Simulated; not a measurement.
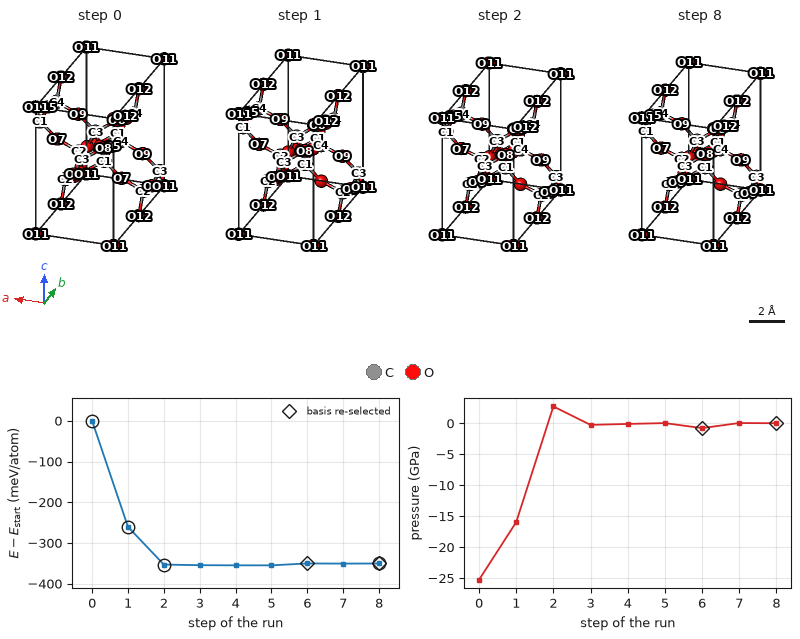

Frames of a relaxation of a crystal of CO$_{2}$ (a generated structure, set up in Imma) (coarse preliminary run), marked on the history of the run. Style: ball-and-stick. Shown: the conventional cell (2 times the calculation's cell), from a free direction. Lengths and directions refer to the drawn axes.

Case: Si → C on all its sites, cell and atoms relaxed.

Method: DFT PBE, scalar-relativistic, plane waves, PAW. Settings: plane-wave cutoff 420 eV; k-point mesh 6 × 6 × 6; occupations gaussian; smearing width 0.1 eV; no spin polarisation; cell and atoms relaxed; force threshold 0.05 eV/Å; at most 60 steps.

> What happens along the run?

The energy falls by 350 meV per atom in 6 accepted moves (8 points after the start). Largest force component: 2.4 eV/Å at the start, 0.0072 eV/Å at the end. Pressure: −25.25 GPa at the start and 0.03 GPa at the end. The SCF was repeated twice at an unchanged geometry on a basis and grid sized afresh for the cell, which shifted the energy by 4.7 meV per atom at most. The largest moves relative to the cell, 0.16 Å, are those of O atoms. By element the largest moves are O 0.16 Å, C 0.02 Å. The volume changes by −21.4 %, with a 4.816 → 4.439 Å (−7.8 %), b 8.791 → 8.138 Å (−7.4 %), c 8.147 → 7.502 Å (−7.9 %). Some distances before and after: C–O 1.467 → 1.362 Å, C–O 1.481 → 1.397 Å. Bond angles that change, for instance: C–O–C 155.8° → 142.6°, C–O–C 151.2° → 141.5°, O–C–O 110.7° → 118.4°. The space group stays Imma (No. 74). Energy changes below include the shifts from bases selected anew. From step 0 to 1: O atoms move most (0.07 Å), volume −10.9 %, energy −260 meV per atom. From step 1 to 2: O atoms move most (0.07 Å), volume −12.6 %, energy −92.6 meV per atom. From step 2 to 8: O atoms move most (0.02 Å), volume +0.9 %, energy +2.7 meV per atom.

| step | E − E(0), meV/atom | largest force component, eV/Å | pressure, GPa | volume, Å³/atom | note |
| --- | --- | --- | --- | --- | --- |
| 0 | 0.00 | 2.3670 | -25.25 | 14.371 |  |
| 1 | -260.22 | 0.6812 | -15.94 | 12.807 |  |
| 2 | -352.83 | 0.4917 | 2.75 | 11.188 |  |
| 3 | -354.33 | 0.1371 | -0.23 | 11.347 |  |
| 4 | -354.68 | 0.0633 | -0.08 | 11.346 |  |
| 5 | -354.74 | 0.0199 | 0.05 | 11.346 |  |
| 6 | -350.03 | 0.0178 | -0.75 | 11.346 | same geometry, new basis |
| 7 | -350.45 | 0.0075 | 0.07 | 11.291 |  |
| 8 | -350.17 | 0.0072 | 0.03 | 11.291 | same geometry, new basis |

The PBE cell relaxation behind this (12 atoms in its input) took 94 s (wall time) on 2 threads of Arm Neoverse V1, with a peak memory of 0.59 GiB. Command: `dft run input.yaml --threads 2 --pin off --max-ram 5120MiB --backend cpu --events-out ev --progress --plain --runs-dir out`. The host was shared, so the time is rough. The program was a development build.
